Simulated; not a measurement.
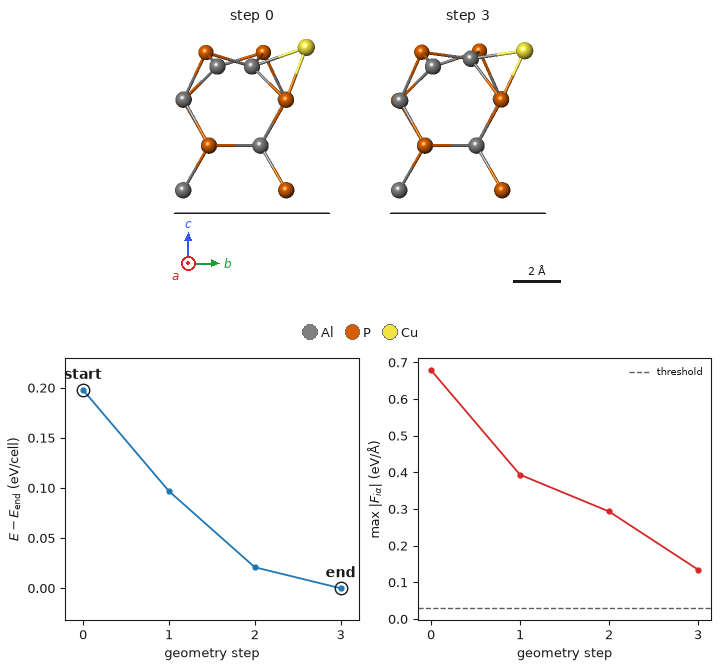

First and last geometry of a constrained relaxation of a slab of composition Al$_{8}$CuP$_{8}$ (cut from the P6_3mc phase), with the history of the run. A ball-and-stick model of the cell of the calculation, outlined in the plane, without the vacuum (origin shifted), seen along the a axis.

Case: Cu put at a bridge Al-P site. The slab is the (1 1 0) face of AlP with Cu on it. 8 atoms are held fixed.

Theory: DFT PBE+D3(BJ), scalar-relativistic, plane waves, PAW. (plane-wave cutoff 420 eV; k-point mesh 4 × 4 × 1; occupations gaussian; smearing width 0.05 eV; collinear spin; dipole correction; atoms relaxed in a fixed cell; force threshold 0.03 eV/Å; at most 70 steps)

Did the run converge, and what did it change?

The run was cut off at its time limit before it had confirmed the relaxation, so the last structure need not be the relaxed one. After 3 geometry steps the energy has fallen by 0.198 eV per cell of the calculation. The largest force component goes from 0.68 to 0.14 eV/Å. The largest move is that of an Al atom, 0.36 Å at 21° to the normal (+c side). By element the largest moves are Al 0.36 Å, Cu 0.33 Å, P 0.08 Å. The lattice vectors keep their values. Some distances before and after: Cu–P 2.403 → 2.246 Å, Cu–P 2.497 → 2.359 Å, Al–P 2.329 → 2.439 Å, Al–Cu 2.645 → 2.567 Å. Bond angles that change, for instance: P–Al–Cu 84.3° → 96.9°, P–Cu–P 101.8° → 112.3°, Al–Cu–P 155.8° → 165.4°. The program noted that the starting moments weren't kept.

```csv
step,"E − E(0), meV/atom","largest force component, eV/Å"
0,0.00,0.6790
1,-5.94,0.3938
2,-10.40,0.2936
3,-11.64,0.1351
```

Limits of the set-up: the periodic images lie only 6.3 Å apart, so the values are limited by the cell's size.

The PBE+D3(BJ) relaxation behind this (17 atoms in its input) was stopped at its time limit after 18 min of wall time on 2 threads of Intel Xeon at 2.7 GHz, with a peak memory of 1.9 GiB. Launch command: `dft run input.yaml --threads 2 --pin off --max-ram 5120MiB --backend cpu --events-out ev --progress --plain --runs-dir out`. The host was shared, and the program was a development build.
